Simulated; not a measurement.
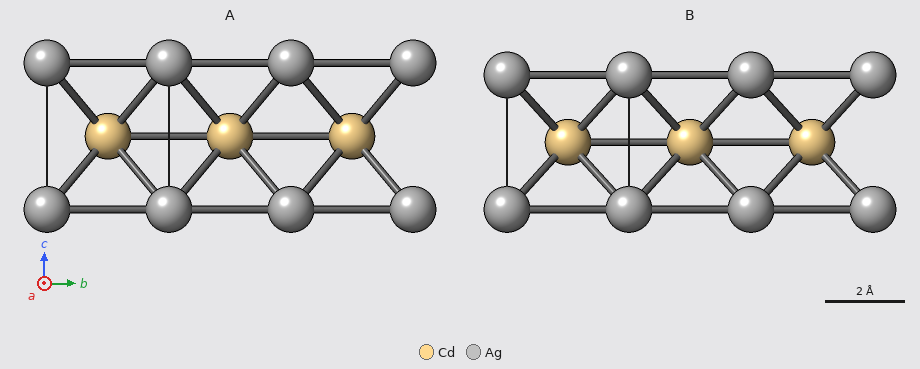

Two geometries of crystalline CdAg (set up in P4/mmm), drawn at one scale. One is the start of a relaxation, the other its converged end. Style: ball-and-stick. Shown: the cell of the calculation, repeated 1 × 3 × 1 with one cell outlined, along the a axis.

Level of theory: DFT PBEsol, scalar-relativistic, plane waves, PAW. (plane-wave cutoff 420 eV; k-point mesh 16 × 16 × 16; occupations gaussian; smearing width 0.1 eV; no spin polarisation; cell relaxed at fixed a, b, gamma; force threshold 0.008 eV/Å; at most 40 steps)

Q: Which one is relaxed?

A: Structure A is the relaxed one. Case: biaxial strain in the a-b plane of -6.0 %; c and atoms relaxed. The energy falls by 96.2 meV per cell of the calculation in 5 accepted moves (7 points after the start). All forces vanish by symmetry, so only the cell relaxes. Pressure: 10.80 GPa at the start and 0.13 GPa at the end. At 2 points the geometry stayed and the basis and grid were re-selected for the new cell (energy shift of 1.0 meV per cell of the calculation at most each time). No atom moves by more than 0.005 Å relative to the cell. The drawn cell changes as follows: a = b unchanged at 3.111 Å, c 3.429 → 3.736 Å (+8.9 %); the volume changes by +8.9 %. Some distances before and after: Ag–Cd 2.789 → 2.886 Å. The space group stays P4/mmm (No. 123).

The PBEsol cell relaxation behind this (2 atoms in its input) needed 2.1 min of wall time on one thread of Intel Xeon Platinum 8259CL (Skylake/Cascade Lake), with a peak memory of 0.71 GiB. The command was `dft run input.yaml --threads 1 --pin off --max-ram 2560MiB --backend cpu --events-out ev --progress --plain --runs-dir out`. The host was shared, so the time is rough. The program was a development build.
